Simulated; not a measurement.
System: TaN, space group P-6m2 (No. 187).

Structure:
```
CELL_PARAMETERS angstrom
-2.92399 0.00000 0.00000
-1.46199 -2.53225 0.00000
0.00000 0.00000 8.61218
ATOMIC_POSITIONS crystal
Ta 0.33333 0.33333 0.08332
Ta 0.33333 0.33333 0.41665
Ta 0.33333 0.33333 0.74998
N 0.00000 0.00000 0.91665
N 0.00000 0.00000 0.24998
N 0.00000 0.00000 0.58332
```

Method: rigid opening of a crystal across a plane by lengthening cell vector c along the normal, one cut a cell, unrelaxed, by plane-wave density functional theory with PAW datasets, free energies less that of the undisturbed cell; scalar-relativistic. Level: PBEsol, no spin polarisation.

| setting | value |
| --- | --- |
| wave cutoff | 420 eV |
| k mesh | 23×23×7 |
| occupations | Gaussian |
| smearing width | 0.15 eV |
| k shift | (0, 0, 0) (mesh steps) |
| start | relaxed |
| height of the cut | 0 (fraction of cell vector c) |

What does the calculation give for the separation energy and traction against opening? The opening takes the values −0.30, 0.00, 0.25, 0.50, 1.00, 1.50, 2.00, 3.00, 4.50, 6.00 Å.

The energy levels off at about 11400 mJ/m², the work of separating the two rigid halves, or 5700 mJ/m² for each new face on average. The energy rises on both sides of the starting structure, which is therefore a minimum along this path. The separation energy is 2369.6 mJ/m² at opening −0.30 Å and 11392.0 mJ/m² at 6.00 Å; the lowest computed point is at opening 0.00 Å (0.0 mJ/m²), and no other minimum shows. The traction goes from −179 GPa at opening −0.30 Å to 0 GPa at 6.00 Å, not monotonically, with a high of 90 GPa at 0.50 Å. The greatest sampled traction is 90.4 GPa.

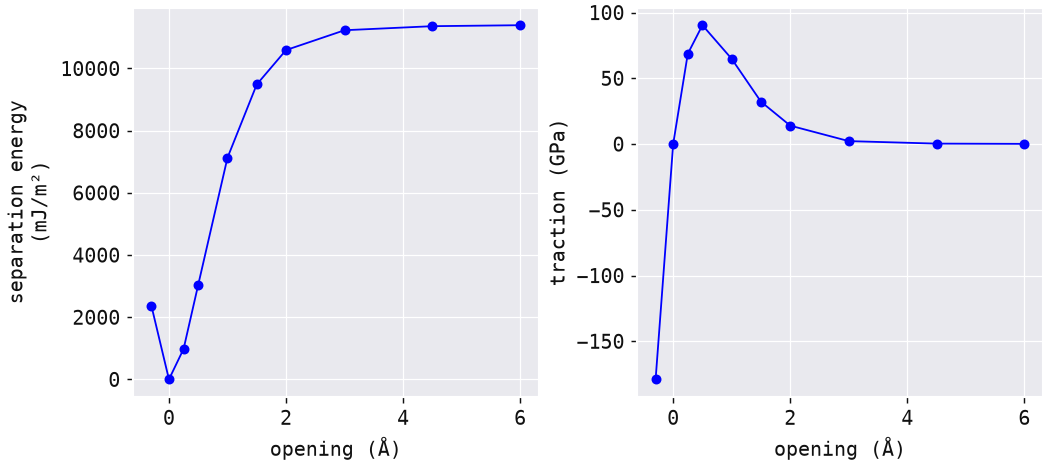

Timing: 10 of the runs behind this (PBEsol single point; inputs of 6 atoms) needed 21 to 89 s of wall time each (median 49 s), on 2 threads of Arm Neoverse V2. Launch command: `dft run input.yaml --threads 2 --pin off --max-ram 5120MiB --backend cpu --events-out ev --progress --plain --runs-dir out`. The hosts were shared with other jobs. The program was a development build.
